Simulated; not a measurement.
# Single-point calculation, with input and output: TiO2 (part 1 of 2)

- system: TiO2 (48 atoms in the cell)
- method: DFT PBE, scalar-relativistic, plane waves, PAW, no spin polarisation

The structure derives from a Materials Project entry.

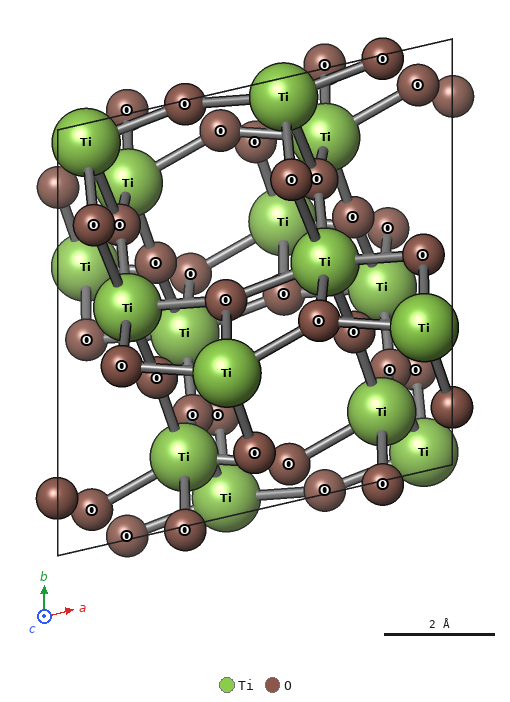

**Figure 1.** The structure (ball-and-stick view of the cell of the calculation, along the c axis).

### Key numbers

| quantity | value |
| --- | --- |
| outcome | converged |
| space group (tolerance 0.01 Å) | C2/m (12) |
| electrons treated | 384 |
| free energy | −58220.2809 eV |
| Fermi energy | 7.523 eV |
| gap on the k-point mesh | 2.76 eV |
| largest force (length of the vector) | 0.189 eV/Å |
| hardware | 4 threads of Intel Xeon (Granite Rapids), 32 GiB of memory available, shared host |
| wall time | 6.5 s (CPU time 22 s) |
| peak memory | 2.7 GiB |

### Notes

The program warns: the structure was made exactly symmetric.

### Input file
```yaml
crystal:
  lattice:
    - [0.0, -7.533873, 0.0]
    - [-4.225251, -1.883468, -6.328967]
    - [8.081903, -1.883468, -6.328967]
  atoms:
    - { symbol: Ti, position: [0.17906, 0.837166, 0.446595] }
    - { symbol: Ti, position: [0.67906, 0.837166, 0.446595] }
    - { symbol: Ti, position: [0.42906, 0.337166, 0.946595] }
    - { symbol: Ti, position: [0.92906, 0.337166, 0.946595] }
    - { symbol: Ti, position: [0.1776, 0.544871, 0.74473] }
    - { symbol: Ti, position: [0.4276, 0.044871, 0.24473] }
    - { symbol: Ti, position: [0.6776, 0.544871, 0.74473] }
    - { symbol: Ti, position: [0.9276, 0.044871, 0.24473] }
    - { symbol: Ti, position: [0.07094, 0.662834, 0.053405] }
    - { symbol: Ti, position: [0.570941, 0.662832, 0.053405] }
    - { symbol: Ti, position: [0.32094, 0.162834, 0.553405] }
    - { symbol: Ti, position: [0.82094, 0.162834, 0.553405] }
    - { symbol: Ti, position: [0.0724, 0.955129, 0.75527] }
    - { symbol: Ti, position: [0.3224, 0.455129, 0.25527] }
    - { symbol: Ti, position: [0.5724, 0.955129, 0.75527] }
    - { symbol: Ti, position: [0.8224, 0.455129, 0.25527] }
    - { symbol: O, position: [0.092495, 0.756657, 0.873363] }
    - { symbol: O, position: [0.342495, 0.256657, 0.373363] }
    - { symbol: O, position: [0.592495, 0.756657, 0.873363] }
    - { symbol: O, position: [0.842495, 0.256657, 0.373363] }
    - { symbol: O, position: [0.176651, 0.008628, 0.284768] }
    - { symbol: O, position: [0.676651, 0.008629, 0.284768] }
    - { symbol: O, position: [0.426651, 0.508629, 0.784768] }
    - { symbol: O, position: [0.926651, 0.508629, 0.784767] }
    - { symbol: O, position: [0.001177, 0.864835, 0.130457] }
    - { symbol: O, position: [0.501177, 0.864834, 0.130457] }
    - { symbol: O, position: [0.251177, 0.364834, 0.630457] }
    - { symbol: O, position: [0.751177, 0.364834, 0.630457] }
    - { symbol: O, position: [0.157505, 0.743343, 0.626637] }
    - { symbol: O, position: [0.407505, 0.243342, 0.126637] }
    - { symbol: O, position: [0.657505, 0.743342, 0.626637] }
    - { symbol: O, position: [0.907505, 0.243342, 0.126637] }
    - { symbol: O, position: [0.086875, 0.089738, 0.562762] }
    - { symbol: O, position: [0.336875, 0.589738, 0.062762] }
    - { symbol: O, position: [0.586875, 0.089738, 0.562762] }
    - { symbol: O, position: [0.836875, 0.589739, 0.062761] }
    - { symbol: O, position: [0.248823, 0.635165, 0.369543] }
    - { symbol: O, position: [0.748823, 0.635166, 0.369543] }
    - { symbol: O, position: [0.498823, 0.135165, 0.869543] }
    - { symbol: O, position: [0.998823, 0.135165, 0.869543] }
    - { symbol: O, position: [0.163125, 0.410261, 0.937239] }
    - { symbol: O, position: [0.413125, 0.910261, 0.437239] }
    - { symbol: O, position: [0.663125, 0.410261, 0.937239] }
    - { symbol: O, position: [0.913125, 0.910261, 0.437239] }
    - { symbol: O, position: [0.073349, 0.491372, 0.215232] }
    - { symbol: O, position: [0.573349, 0.491371, 0.215232] }
    - { symbol: O, position: [0.323349, 0.991371, 0.715232] }
    - { symbol: O, position: [0.823349, 0.991371, 0.715233] }
basis:
  ecutwfc: 420
  fft_grid_basis: typed
kpoints:
  mp_grid: { grid: [2, 2, 1] }
hamiltonian:
  xc: pbe
scf:
  occupations: { method: gaussian, width: 0.05 }
output:
  forces: true
  stress: false
  eigenvalues: true
  bader: false
  write_density: true
  volumetric_format: npy
```

Command:
```bash
dft run input.yaml --threads 4 --pin off --max-ram 10240MiB --backend cpu --events-out ev --progress --plain --runs-dir out
```

### The program's output
```
Warning: the atoms were moved onto the symmetric positions of the space group found under crystal.symmetry.tolerance 1.0e-5 (fractional; no operation is sought that the atoms, as they stand in a round, miss by more than twice it, and no atom is moved by as much as it), and the run uses the moved positions. Before a round's move an operation carried an atom to 1.57e-5 Å from where it should land, the largest such distance. Atom 9 (counting from 0) moved farthest, by 1.37e-5 Å; the longest move in fractions of the cell, of whichever atom, is 0.19 of the tolerance, in 1 round. To run the atoms as typed, lower crystal.symmetry.tolerance until the operations that they miss are no longer found, or set crystal.symmetry.detect: false (a key that needs symmetry detection or time reversal refuses this as the deck is read). The positions used, in the order of the run's atom list: position: [0.179059875, 0.83716625, 0.446595]; position: [0.6790598750000001, 0.83716625, 0.446595]; position: [0.429059875, 0.33716625, 0.9465950000000001]; position: [0.9290598750000001, 0.33716625, 0.9465950000000001]; position: [0.1776, 0.544871, 0.74473]; position: [0.4276, 0.04487100000000005, 0.24473000000000006]; position: [0.6776, 0.544871, 0.74473]; position: [0.9276, 0.04487100000000005, 0.24473000000000006]; position: [0.070940125, 0.66283375, 0.05340500000000008]; position: [0.570940125, 0.66283375, 0.05340500000000008]; position: [0.32094012499999997, 0.16283375000000003, 0.553405]; position: [0.820940125, 0.16283375000000003, 0.553405]; position: [0.07240000000000002, 0.955129, 0.75527]; position: [0.3224, 0.455129, 0.25527]; position: [0.5724, 0.955129, 0.75527]; position: [0.8224, 0.455129, 0.25527]; position: [0.09249500000000001, 0.7566573750000001, 0.873363]; position: [0.342495, 0.2566573750000001, 0.373363]; position: [0.592495, 0.7566573750000001, 0.873363]; position: [0.842495, 0.2566573750000001, 0.373363]; position: [0.17665100000000006, 0.00862875000000003, 0.2847677500000001]; position: [0.6766510000000001, 0.00862875000000003, 0.2847677500000001]; position: [0.426651, 0.5086287500000001, 0.7847677500000001]; position: [0.926651, 0.5086287500000001, 0.7847677500000001]; position: [0.0011770000000000046, 0.8648345000000001, 0.13045700000000005]; position: [0.501177, 0.8648345000000001, 0.13045700000000005]; position: [0.251177, 0.36483450000000006, 0.630457]; position: [0.751177, 0.36483450000000006, 0.630457]; position: [0.15750500000000003, 0.743342625, 0.626637]; position: [0.407505, 0.243342625, 0.12663700000000006]; position: [0.657505, 0.743342625, 0.626637]; position: [0.907505, 0.243342625, 0.12663700000000006]; position: [0.08687500000000004, 0.08973862500000004, 0.562761375]; position: [0.33687500000000004, 0.5897386250000001, 0.06276137500000002]; position: [0.586875, 0.08973862500000004, 0.562761375]; position: [0.836875, 0.5897386250000001, 0.06276137500000002]; position: [0.24882300000000004, 0.6351655, 0.369543]; position: [0.748823, 0.6351655, 0.369543]; position: [0.498823, 0.13516550000000002, 0.869543]; position: [0.998823, 0.13516550000000002, 0.869543]; position: [0.16312500000000002, 0.41026137500000004, 0.9372386250000001]; position: [0.41312499999999996, 0.910261375, 0.43723862500000005]; position: [0.663125, 0.41026137500000004, 0.9372386250000001]; position: [0.9131250000000001, 0.910261375, 0.43723862500000005]; position: [0.07334899999999997, 0.49137125000000004, 0.21523225]; position: [0.573349, 0.49137125000000004, 0.21523225]; position: [0.32334899999999994, 0.99137125, 0.71523225]; position: [0.823349, 0.99137125, 0.71523225];
Engine: dft, x86_64-unknown-linux-gnu
Pseudopotentials: kind: paw
Pseudopotential: Ti, paw, valence charge 12, recommended cutoff 420 eV (normal), Ti.paw
Pseudopotential: O, paw, valence charge 6, recommended cutoff 420 eV (normal), O.paw
Functional definition: PBE
  parameter kappa = 0.804
  parameter beta = 0.06672455060314922
  exchange = pbe_x(kappa = kappa, mu = beta*pi^2/3)
  correlation = pbe_c(beta = beta)
Crystal: 48 atoms, lattice volume = 586.825 Å³
Basis set: ecut = 420 eV, 11453 PW (Γ), exchange–correlation on 108×108×144 points (8 copies of the dense FFT grid, shifted against one another)
Bands: 240, of which v1, the nominal top of the filled ones, is band 192 counted from 1 (191 counted from 0)
Symmetry: 8 space group operations
Space group: C2/m (ITA 12), of the structure as read, at distance tolerance 8.4e-5 Å
k-points: 4
Non-local potential: Ti, projectors of the file, l = 0: 3, l = 1: 2, l = 2: 3, l = 3: 1
Non-local potential: O, projectors of the file, l = 0: 2, l = 1: 2, l = 2: 1
PAW form: soft (Blöchl's): semilocal exchange-correlation on the pseudo side does not see the compensation charge
PAW one-centre angular grid: Ti, 590 points (default); XC on 64 Gauss nodes
PAW one-centre angular grid: O, 110 points (default); XC on 64 Gauss nodes
Initial density: superposition of atomic densities (neutral atoms: chi_scale 0, normalization atom), corrected by the library's trained network
Initial wavefunctions: pseudopotential atomic-orbital guess
Functional: x = pbe(κ = 0.804, μ = 0.2195149727645171), c = pbe(β = 0.06672455060314922)
SCF iter   1: F=—  HF=-58220.289552 eV  |F-HF|=—  |Δ(HF+E_count)|=         —  Δρ=4.85e-3  dr2=1.22e-1  ethr=1.77e-3  ⟨swp⟩=5.0  Hψ=3608  notcnv=0  defer=16
preconditioner: auto → Resta (q_TF=auto, 2.542 Å⁻¹)  ε∞=7.5  [insulator: Δε(μ)=2.705 eV  Ē_g=9.596 eV  σ=0.050 eV  W_gap=1.00  n_scr=158 (ndim 8)  ℏωp=24.5 eV  f_vac=0.130  D(μ)=0.00/eV (n_scr^D=0)  ε∞_Penn≈7.5]
SCF iter   2: F=—  HF=-58220.282309 eV  |F-HF|=—  |Δ(HF+E_count)|=   7.24e-3  Δρ=2.89e-3  dr2=3.39e-2  ethr=3.18e-5  ⟨swp⟩=2.0  Hψ=1485  notcnv=0  defer=150
SCF iter   3: F=—  HF=-58220.279476 eV  |F-HF|=—  |Δ(HF+E_count)|=   2.83e-3  Δρ=1.35e-3  dr2=8.76e-3  ethr=8.84e-6  ⟨swp⟩=2.0  Hψ=1270  notcnv=0  defer=78
automatic band count: iteration 3 solves 222 bands in place of 240: the levels show a gap, and the empty bands left out lie too high to hold charge; the band table lists the bands solved (type scf.n_extra_bands for more)
SCF iter   4: F=—  HF=-58220.280274 eV  |F-HF|=—  |Δ(HF+E_count)|=   7.97e-4  Δρ=4.82e-4  dr2=1.84e-3  ethr=2.28e-6  ⟨swp⟩=2.0  Hψ=1163  notcnv=0  defer=78
SCF iter   5: F=—  HF=-58220.280338 eV  |F-HF|=—  |Δ(HF+E_count)|=   6.37e-5  Δρ=1.70e-4  dr2=3.68e-4  ethr=4.80e-7  ⟨swp⟩=2.0  Hψ=1194  notcnv=0  defer=78
SCF iter   6: F=—  HF=-58220.280321 eV  |F-HF|=—  |Δ(HF+E_count)|=   1.70e-5  Δρ=6.36e-5  dr2=5.48e-5  ethr=9.59e-8  ⟨swp⟩=2.0  Hψ=1194  notcnv=0  defer=78
SCF iter   7: F=—  HF=-58220.280914 eV  |F-HF|=—  |Δ(HF+E_count)|=   5.93e-4  Δρ=5.00e-5  dr2=1.51e-5  ethr=1.43e-8  ⟨swp⟩=2.0  Hψ=1218  notcnv=0  defer=64
SCF iter   8: F=—  HF=-58220.280922 eV  |F-HF|=—  |Δ(HF+E_count)|=   7.99e-6  Δρ=2.52e-5  dr2=4.66e-6  ethr=3.93e-9  ⟨swp⟩=2.0  Hψ=1319  notcnv=0  defer=42
SCF iter   9: F=—  HF=-58220.280924 eV  |F-HF|=—  |Δ(HF+E_count)|=   1.56e-6  Δρ=7.08e-6  dr2=4.80e-7  ethr=1.21e-9  ⟨swp⟩=2.0  Hψ=1194  notcnv=0  defer=42
SCF iter  10: F=—  HF=-58220.280924 eV  |F-HF|=—  |Δ(HF+E_count)|=   4.74e-7  Δρ=5.02e-6  dr2=1.70e-7  ethr=1.25e-10  ⟨swp⟩=2.0  Hψ=1194  notcnv=0  defer=42
SCF iter  11: F=-58220.280924 eV  HF=-58220.280924 eV  |F-HF|=8.16e-9  |Δ(HF+E_count)|=   6.62e-8  Δρ=2.68e-6  dr2=4.89e-8  ethr=2.60e-11  ⟨swp⟩=9.2  Hψ=3381  notcnv=0
SCF 1 converged in 11 iterations: F = -58220.280924 eV  dr2 = 4.89e-8
  greatest PAW one-centre occupation: 0.999 electrons in one spin orbital (limit 2), on the Ti atom at site 15 (counted from 0), in its partial waves of l = 0
```

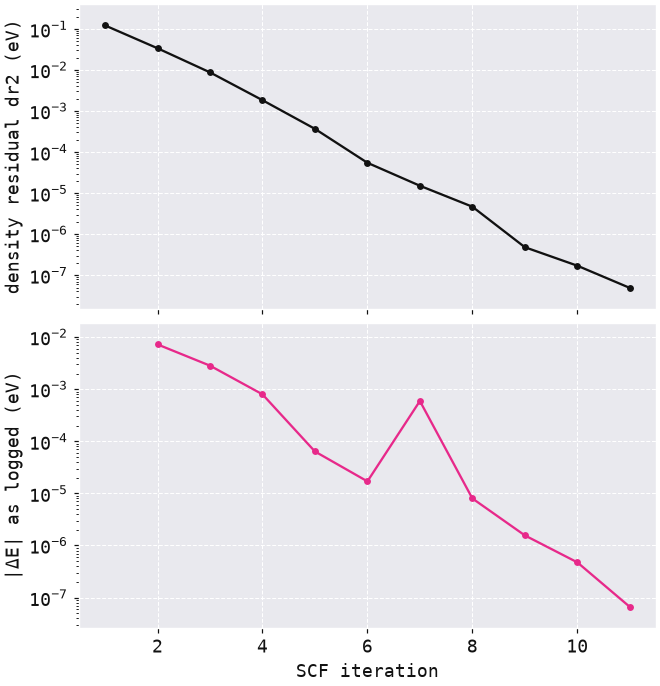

**Figure 2.** Convergence of the self-consistent field: density residual dr2 and size of the energy change against the SCF iteration. The residual falls at every step.

```
SCF converged after 11 iterations
Free energy (F): -58220.280924 eV
Harris-Foulkes:  -58220.280924 eV  (|F-HF|=8.16e-9)
Internal energy: -58220.280924 eV  (E = F + TS)
E sigma→0 (E₀):  -58220.280924 eV
Fermi energy:    7.523029 eV
--- Per-component energies (eV) ---
  E_band       = -3993.384928
  E_kinetic    = 9950.751086
  E_local      = -31900.543112  (includes V_loc(G=0)·N_el)
  E_nonlocal   = 1576.703472
  E_hartree    = 12583.565083
  E_xc         = -3932.329270
  E_vxc        = -4978.603791  (∫ρ·V_xc dr)
  E_paw        = -21776.884696  (= ΣΔE_a)
  E_vpaw       = -3808.895802  (= ΣTr[D̂ρ^β])
  E_aug_tail   = 0.080548  (compensation charges beyond the density's cutoff)
  E_ewald      = -24721.624035
  E_smearing   = -0.000000  (= −TS)
  E_closure    = -0.000000  (closes the sum)
  Σ components = -58220.280924   (vs F -58220.280924, Δ=0.00e0)
--- Forces (eV/Å), atoms counted from 1 ---
  atom   1  Ti     0.04837200    -0.00816123     0.18209425
  atom   2  Ti     0.04837200    -0.00816123     0.18209425
  atom   3  Ti     0.04837200    -0.00816123     0.18209425
  atom   4  Ti     0.04837200    -0.00816123     0.18209425
  atom   5  Ti    -0.01313672     0.01270151     0.06587424
  atom   6  Ti    -0.01313672     0.01270151     0.06587424
  atom   7  Ti    -0.01313672     0.01270151     0.06587424
  atom   8  Ti    -0.01313672     0.01270151     0.06587424
  atom   9  Ti    -0.04837200     0.00816123    -0.18209425
  atom  10  Ti    -0.04837200     0.00816123    -0.18209425
  atom  11  Ti    -0.04837200     0.00816123    -0.18209425
  atom  12  Ti    -0.04837200     0.00816123    -0.18209425
  atom  13  Ti     0.01313672    -0.01270151    -0.06587424
  atom  14  Ti     0.01313672    -0.01270151    -0.06587424
  atom  15  Ti     0.01313672    -0.01270151    -0.06587424
  atom  16  Ti     0.01313672    -0.01270151    -0.06587424
  atom  17  O     -0.03501107    -0.00088276    -0.03194267
  atom  18  O     -0.03501107    -0.00088276    -0.03194267
  atom  19  O     -0.03501107    -0.00088276    -0.03194267
  atom  20  O     -0.03501107    -0.00088276    -0.03194267
  atom  21  O      0.02605602     0.00017913     0.02089416
  atom  22  O      0.02605602     0.00017913     0.02089416
  atom  23  O      0.02605602     0.00017913     0.02089416
  atom  24  O      0.02605602     0.00017913     0.02089416
  atom  25  O      0.05740699    -0.00575921     0.05521859
  atom  26  O      0.05740699    -0.00575921     0.05521859
  atom  27  O      0.05740699    -0.00575921     0.05521859
  atom  28  O      0.05740699    -0.00575921     0.05521859
  atom  29  O      0.03501107     0.00088276     0.03194267
  atom  30  O      0.03501107     0.00088276     0.03194267
  atom  31  O      0.03501107     0.00088276     0.03194267
  atom  32  O      0.03501107     0.00088276     0.03194267
  atom  33  O      0.00796572    -0.00213869    -0.03291678
  atom  34  O      0.00796572    -0.00213869    -0.03291678
  atom  35  O      0.00796572    -0.00213869    -0.03291678
  atom  36  O      0.00796572    -0.00213869    -0.03291678
  atom  37  O     -0.05740699     0.00575921    -0.05521859
  atom  38  O     -0.05740699     0.00575921    -0.05521859
  atom  39  O     -0.05740699     0.00575921    -0.05521859
  atom  40  O     -0.05740699     0.00575921    -0.05521859
  atom  41  O     -0.00796572     0.00213869     0.03291678
  atom  42  O     -0.00796572     0.00213869     0.03291678
  atom  43  O     -0.00796572     0.00213869     0.03291678
  atom  44  O     -0.00796572     0.00213869     0.03291678
  atom  45  O     -0.02605602    -0.00017913    -0.02089416
  atom  46  O     -0.02605602    -0.00017913    -0.02089416
  atom  47  O     -0.02605602    -0.00017913    -0.02089416
  atom  48  O     -0.02605602    -0.00017913    -0.02089416
  max |Σ_I F_I| component: 1.91e-16 eV/Å
--- Band table (eV) ---
```
